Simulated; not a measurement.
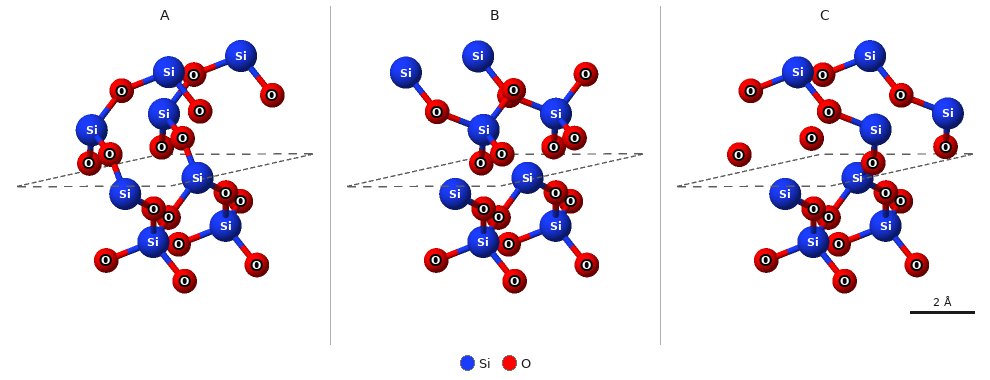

A scan of a crystal of SiO2 (P3_221) along one coordinate. A ball-and-stick model of the layers on both sides of the dashed plane, seen from the side, nearly along that plane.

The calculation used an electronic-structure code, DFT PBE+D3(BJ), scalar-relativistic, plane waves, PAW. Settings: plane-wave cutoff 420 eV; k-point mesh 5 × 5 × 2; occupations gaussian; smearing width 0.05 eV; no spin polarisation. Energies (free energies at the smearing named) are counted from the relaxed crystal.

Q: Which coordinate changes from frame to frame?

A: The crystal above a cut along the (0 0 1) plane of the conventional cell (between a plane of Si below and one of O above, 0.61 Å apart) is slid rigidly by fractions of an in-plane lattice vector 4.92 Å long (a generalised stacking fault). In the frames the slip is 0.10 (A), 0.50 (B), 0.90 (C). One cut stands in each cell, which starts 10.8 Å high; nothing is relaxed, and the dashed outline marks the cut. Their energies are 1827 mJ/m², 6492 mJ/m², 1839 mJ/m².

Cost: 10 of the runs behind this (PBE+D3(BJ) single point; inputs of 18 atoms) needed 7.4 to 22 s of wall time each (median 15 s), on 2 threads of Intel Xeon at 2.7 GHz. The hosts were shared, and the program was a development build.
